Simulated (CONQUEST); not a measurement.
# A series of single points on Sc

System: Sc (P4/nmm, 4 atoms in the cell).
Method: Kohn-Sham DFT of a periodic cell, PBE, PseudoDojo NC PBE, no spin polarisation (CONQUEST 1.3).

The 7 runs differ only in the geometry, by an even scaling of the cell at fixed fractional positions. The structure derives from a Materials Project entry.

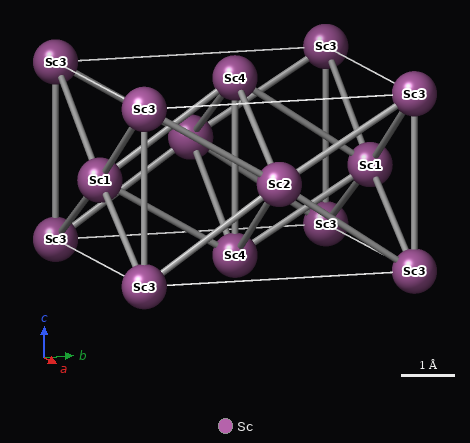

Figure 1. The structure of run 4 (ball-and-stick view of the cell of the calculation, set on other vectors, seen slightly off an axis; atoms are numbered from 1 in the order of the input).

**Input of run 4**
```
IO.Title Sc
IO.Coordinates coords.dat
IO.FractionalAtomicCoords T
IO.Iprint 2
IO.Iprint_init 1
General.NumberOfSpecies 1
General.PseudopotentialType hamann
AtomMove.TypeOfRun static
AtomMove.FullStress T
Grid.PointsAlongX 36
Grid.PointsAlongY 60
Grid.PointsAlongZ 60
DM.SolutionMethod diagon
Diag.MPMesh T
Diag.GammaCentred T
Diag.MPMeshX 8
Diag.MPMeshY 5
Diag.MPMeshZ 5
Diag.kT 0.00183747
minE.SCTolerance 1e-6
SC.MaxIters 100
IO.AtomChargeOutput T
%block ChemicalSpeciesLabel
1 44.960 Sc
%endblock
```

Command:
```bash
OMP_NUM_THREADS=1 Conquest
```

Lattice vectors (Å) and fractional positions of run 4:
```
   3.435206    0.000000    0.000000
   0.000000    5.422676    0.000000
   0.000000    0.000000    5.422676
Sc  0.467336  0.500000  0.000000
Sc  0.532664  0.000000  0.500000
Sc  0.000000  0.000000  0.000000
Sc  0.000000  0.500000  0.500000
```

Run 2 has the same physical settings and fractional positions; its lattice vectors (Å) are:
```
   3.388779    0.000000    0.000000
   0.000000    5.349388    0.000000
   0.000000    0.000000    5.349388
```

**Results, with one run withheld**

| run | volume per atom (Å³) | free energy per atom, from the lowest run given (meV) | pressure (GPa) |
| --- | --- | --- | --- |
| 1 | 23.738 | 9.99 | 2.75 |
| 2 | 24.243 | ? | ? |
| 3 | 24.748 | 0.00 | 0.44 |
| 4 | 25.253 | 0.64 | −0.69 |
| 5 | 25.758 | 3.60 | −1.43 |
| 6 | 26.264 | 10.10 | −2.65 |
| 7 | 26.769 | 19.15 | −2.94 |

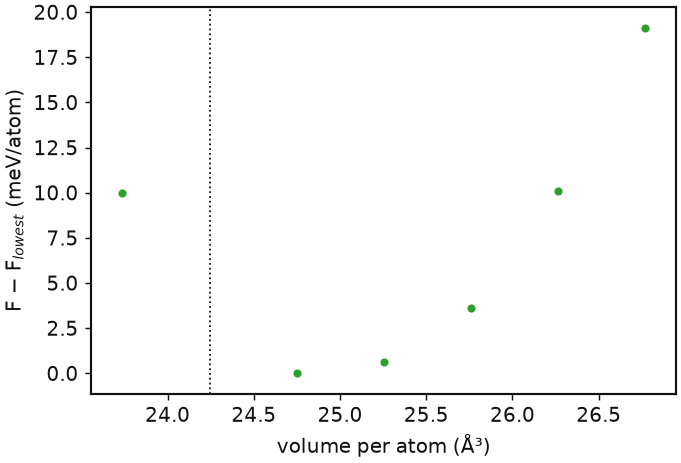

Figure 2. Free energy per atom of the runs given; the dotted line marks run 2.

Estimate the energy of run 2 from the others.

A cubic polynomial in V^(−2/3) (the Birch–Murnaghan form), fitted to the 6 runs given, misses them by at most 0.26 meV per atom. With x = V^(−2/3) − 0.11576 Å⁻², it reads F = 0.99658 − 1754.4 x + 6.7241e+05 x² − 4.4387e+06 x³ (meV per atom). At run 2 it gives 3.26 meV per atom, and the run itself gives 3.50. The slope of the fit gives a pressure −dF/dV of 1.55 GPa there, and the run prints 1.53 GPa. The fit has its minimum at 24.961 Å³ per atom, where V d²F/dV² gives 51.2 GPa. Cell shape and fractional positions are held, so this is the stiffness under even scaling; the relaxed bulk modulus wasn't computed.

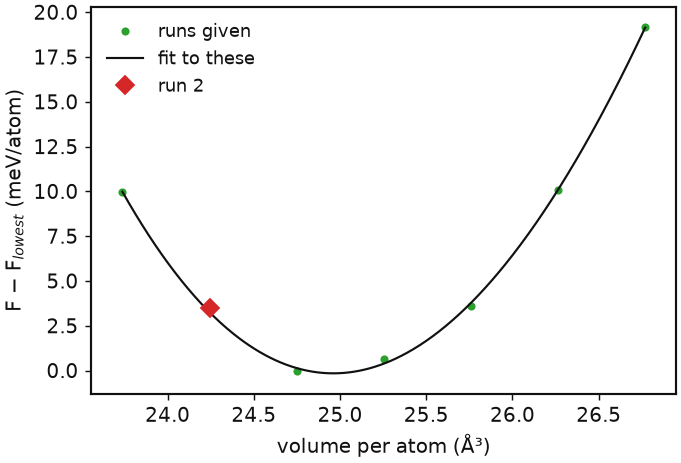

Figure 3. The fit and the withheld run.

**Some lines of the output (run 2)**
```
[...]
          DFT Total Energy                 :      -193.525625501109630 Ha
          Free Energy (E-TS)               :      -193.528404301322752 Ha
          DFT Total Energy                 :      -193.525579955456038 Ha
          Free Energy (E-TS)               :      -193.528676362537709 Ha
          DFT Total Energy                 :      -193.524350657305746 Ha
          Free Energy (E-TS)               :      -193.528424550218460 Ha
          DFT Total Energy                 :      -193.525667065603614 Ha
          Free Energy (E-TS)               :      -193.528424513820653 Ha
          DFT Total Energy                 :      -193.525667745302286 Ha
          Free Energy (E-TS)               :      -193.528424564548061 Ha
          DFT Total Energy                 :      -193.525668025516126 Ha
      | Free Energy as E-TS      =      -193.528424564548061 Ha
      |* DFT total energy        =      -193.525668025516126 Ha
    force: Average pressure:      1.53100065 GPa
```

Notes: With a small basis of atomic orbitals these values can differ much from converged plane-wave results.

Timing: 7 timed runs behind this (PBE equation of state) took 88 to 95 s of wall time each (median 93 s), on one thread of Intel Xeon Platinum 8375C (Ice Lake). The hosts were shared with other jobs, which can slow a run.
